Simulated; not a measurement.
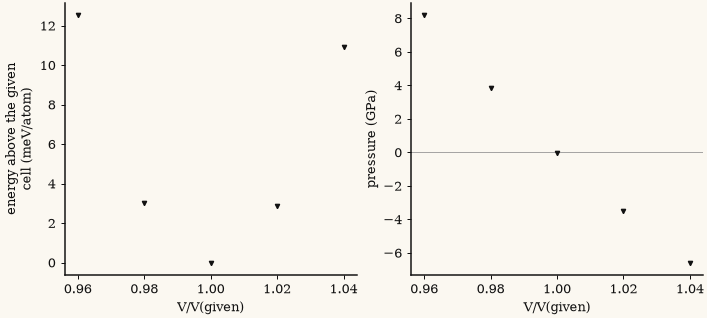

Plotted: energy above the given cell and pressure against V/V(given) for VS, space group P6_3/mmc (No. 194).

Cell as given: a = 3.116 Å, b = 3.116 Å, c = 6.069 Å, α = 90.00°, β = 90.00°, γ = 120.00°; 4 atoms.

Computed with an electronic-structure code: plane-wave density functional theory, PAW datasets, Gaussian smearing 0.05 eV: equation of state, the given zero-pressure cell scaled in volume with shape and atoms relaxed (as far as symmetry leaves them free). Level: PBEsol, collinear spin. The state reached is without moments.

```
                setting   value
exact exchange fraction       0
          fraction rule   fixed
     exchange screening   0 1/Å
            wave cutoff  420 eV
                 k mesh   8×8×4
```

V(given) is 12.75 Å³/atom.

Where is the energy above the given cell lowest, and are there other minima?

Answer. The lowest computed point is at V/V(given) 1.00 (0.00 meV/atom), and no other minimum shows.

What does the pressure do across the range?

Answer. It falls from 8.19 GPa at V/V(given) 0.96 to −6.58 GPa at 1.04, and changes sign near 1.00.

Caveats: in some of the runs the starting moments died away.

Timing: 5 of the runs behind this (PBEsol fixed-volume relaxation; inputs of 4 atoms) needed 3.5 to 6.7 s of wall time each (median 6.4 s), on 4 threads of Arm Neoverse V1. Launch command: `dft run input.yaml --threads 4 --pin off --max-ram 8192MiB --backend cpu --events-out ev --progress --plain --runs-dir out`. The hosts were shared, so the times are rough. The program was a development build.
